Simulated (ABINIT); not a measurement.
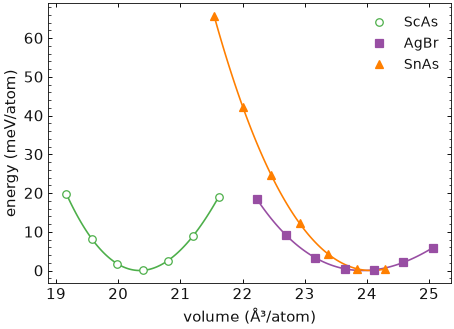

Plotted: energy against volume, with one curve for each compound, for AgBr, ScAs and SnAs (all in space group Fm-3m (No. 225)).

How it was computed, with ABINIT 10.8.3: plane-wave DFT, no spin polarisation; energies at scaled volumes of the given cell, shape and fractions fixed, counted from the fit's minimum, third-order Birch-Murnaghan fit. Level: revPBE with D3.

- k mesh: 8×8×8
- occupations: Fermi–Dirac
- smearing width: 0.05 eV
- potentials: JTH PAW PBE v2.0

Settings that differ: ScAs: wave cutoff 408 eV; AgBr: wave cutoff 463 eV; SnAs: wave cutoff 408 eV.

**Order the curves by fitted equilibrium volume, smallest first.**

ScAs 20.348, AgBr 23.931, SnAs 24.072 Å³/atom.

**Order the curves by fitted bulk modulus, smallest first.**

AgBr 40.1, SnAs 64.4, ScAs 84.4 GPa.

Limits of the calculation: pressures at fixed basis lie under the slope of the energies; the cutoff is too low for a sound stress, which is left out (SnAs).

Run times: 3 timed runs behind this (revPBE+D3 equation of state; inputs of 2 atoms) took 89 s to 2.4 min of wall time each, on one thread of various Arm Neoverse processors. Launch command: `abinit run.abi > log 2>&1`. The hosts were shared with other jobs.
